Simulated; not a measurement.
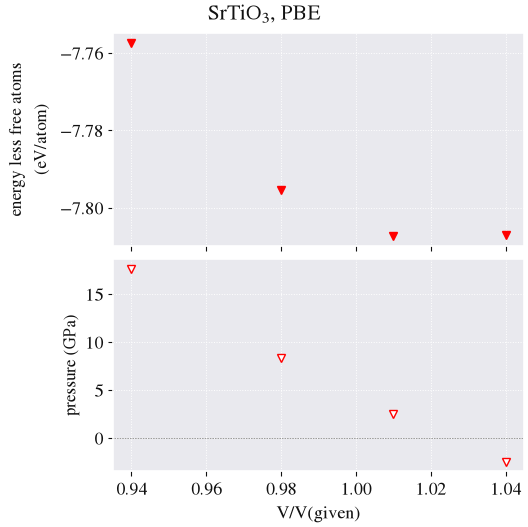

Plotted: energy less free atoms and pressure against V/V(given) for SrTiO₃, space group Pm-3m (No. 221).

The given structure:
```
CELL_PARAMETERS angstrom
3.90500 0.00000 0.00000
0.00000 3.90500 0.00000
0.00000 0.00000 3.90500
ATOMIC_POSITIONS crystal
Sr 0.00000 0.00000 0.00000
Ti 0.50000 0.50000 0.50000
O 0.00000 0.50000 0.50000
O 0.50000 0.00000 0.50000
O 0.50000 0.50000 0.00000
```

Method: periodic Kohn-Sham DFT of a crystal at fixed atoms, scaled to the stated factor times the given cell; pressure positive in compression, energy less spherical unpolarised free atoms. Level: PBE.

- method: all-electron LAPW
- relativity: scalar
- k mesh: 7×7×7
- occupations: Fermi–Dirac
- smearing width: 0.05 eV
- basis error target: 1 (meV/atom)
- nucleus: Gaussian

V(given) is 11.91 Å³/atom.

**Where is the energy less free atoms lowest, and are there other minima?**

The lowest computed point is at V/V(given) 1.01 (−7.8074 eV/atom), and no other minimum shows.

**Read off the course of the pressure.**

It falls from 17.6 GPa at V/V(given) 0.94 to −2.5 GPa at 1.04, and changes sign near 1.02.

Cost: 4 timed runs behind this (inputs of 5 atoms) took 32 to 36 s of wall time each, on 2 threads of Intel Xeon Platinum 8259CL (Skylake/Cascade Lake). Launch command: `dft run input.yaml --threads 2 --pin off --max-ram 6144MiB --backend cpu --events-out ev --progress --plain --runs-dir out`. The hosts were shared, and the program was a development build.
